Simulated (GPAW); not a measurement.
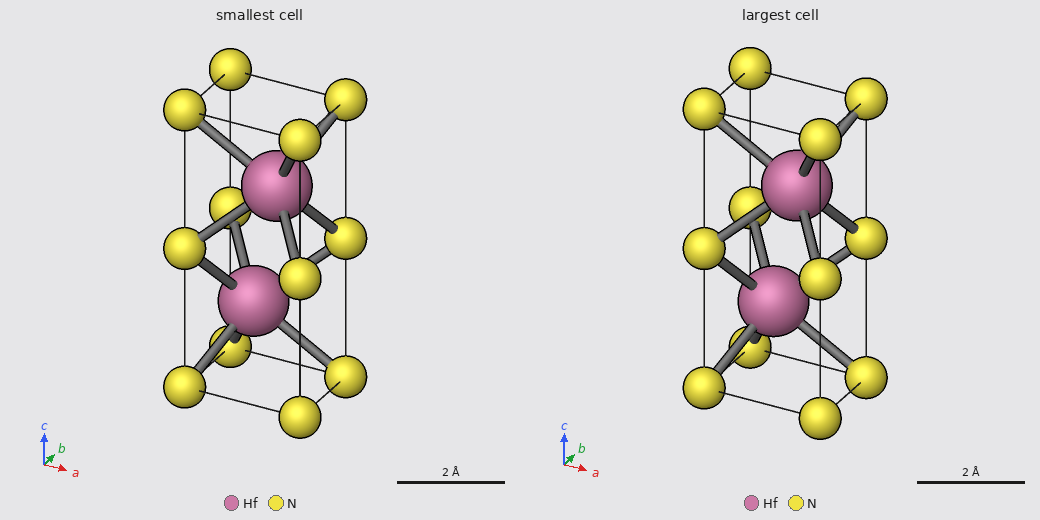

HfN, anti-NiAs type, space group P6₃/mmc (No. 194), relaxed (cell and atoms, zero pressure) with five choices of dispersion term on top of PBEsol; the smallest and the largest of the relaxed conventional cells are drawn to one scale (sticks follow a distance rule). The start was a structure listed in the Materials Project. It needn't be the stable form of this composition.

Alike in all runs: GPAW 26.7.0; functional PBEsol; potentials PAW data sets generated in the run's folder for this functional; cutoff 800 eV; k mesh 7 × 7 × 4 on the run's cell of 4 atoms; occupations fermi-dirac, width 0.05 eV; no spin polarisation; no spin-orbit coupling. All runs are metallic.

| level | volume (Å³/atom) | a (Å) | c (Å) |
| --- | --- | --- | --- |
| D4 | 11.33 | 3.118 | 5.382 |
| D3 | ? | ? | ? |
| D3(BJ) | 11.22 | 3.108 | 5.364 |
| none | 11.43 | 3.128 | 5.399 |
| D3(BJ)-ATM | 11.25 | 3.111 | 5.370 |

**Fill in the row of D3.**

Volume 11.25 Å³/atom; a 3.110 Å; c 5.371 Å. That is level with D3(BJ)-ATM in volume.

**Order the levels by the relaxed volume, smallest first.**

D3(BJ) (11.22 Å³/atom), D3 and D3(BJ)-ATM (11.25 Å³/atom), D4 (11.33 Å³/atom), none (11.43 Å³/atom). Rows within a few tenths of a per cent can't be told apart.

Caveat: the grids may change between steps; pairwise dispersion terms can overbind metals strongly; spin-orbit coupling is left out, which matters for Hf, if less for volumes and forces than for levels.

Run times: 5 timed runs behind this (inputs of 4 atoms) took 99 s to 3.3 min of wall time each (median 1.8 min), on one thread of Arm Neoverse V2. Among them: PBEsol cell relaxation, 99 s; PBEsol+D3 cell relaxation, 1.7 min; PBEsol+D3(BJ) cell relaxation, 2.1 min; PBEsol+D4 cell relaxation, 3.3 min. This isn't a like-for-like benchmark. The hosts were shared, so the times are rough.
